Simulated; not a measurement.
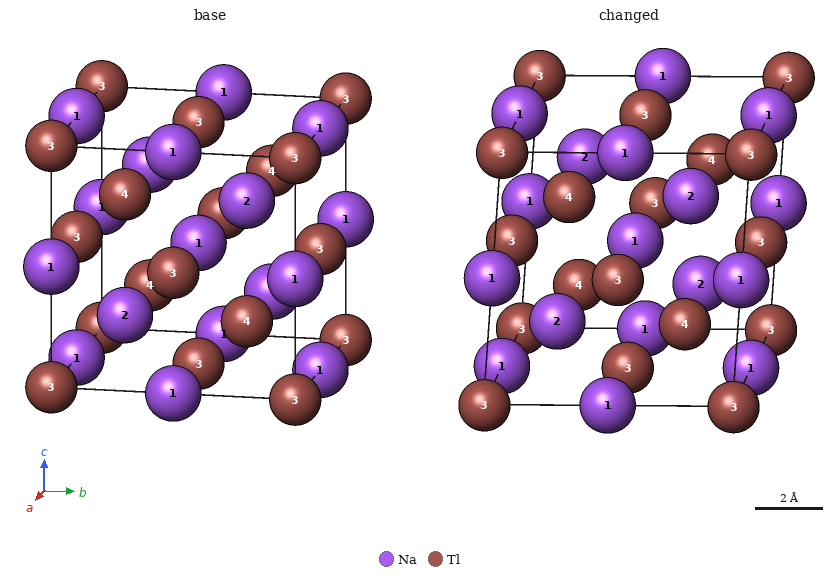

Left: a symmetric starting cell of NaTl. Right: the same structure after one change, at the same scale. The picture is a spheres-only view of the conventional cell (4 times the calculation's cell), seen slightly off an axis. Lengths and directions refer to the drawn axes.

All numbers below come from an electronic-structure code, DFT PBE, scalar-relativistic, plane waves, PAW. Settings: plane-wave cutoff 420 eV; k-point mesh 9 × 10 × 9; occupations gaussian; smearing width 0.1 eV; no spin polarisation.

Q: What was changed?

A: The cell is strained by −8.6 % along [1 −1 1] and +9.4 % across it (volume +9.3 %) and atoms are displaced by up to 0.09 Å (root mean square over those that move 0.05 Å) relative to the cell: Na2 0.09 Å along [1 −1 1], Tl3 0.05 Å along [−1 1 −1]. No relaxation follows. The starting cell wasn't computed here and needn't be at equilibrium, so pressure and forces aren't due to the change alone.

Q: How do the computed properties respond?

A: The pressure is 1.0 GPa (not all of it need come from the change, since the unchanged cell can be under pressure at this level too). The principal stresses (compression positive) are 6.2 GPa along [1 −1 1] and −1.5 GPa across it. The largest force is 0.34 eV/Å, on Tl3, along [1 −1 1]. The forces mostly point back along the displacements (cosine −0.82). Near-neighbour distances before and after: Na–Na 3.235 → 2.875 to 3.502 Å, Na–Tl 3.235 → 2.908 to 3.492 Å, Tl–Tl 3.235 → 2.947 to 3.481 Å. The space group (tolerance 0.01 Å) goes from Fd-3m (No. 227) to R3m (No. 160).

Time and hardware: the PBE single point behind this (4 atoms in its input) took 3.2 min of wall time on one thread (processor not recorded). Command: `dft run input.yaml --threads 1 --pin off --max-ram 1331MiB --backend cpu --events-out ev --progress --plain --runs-dir out`. The program was a development build.
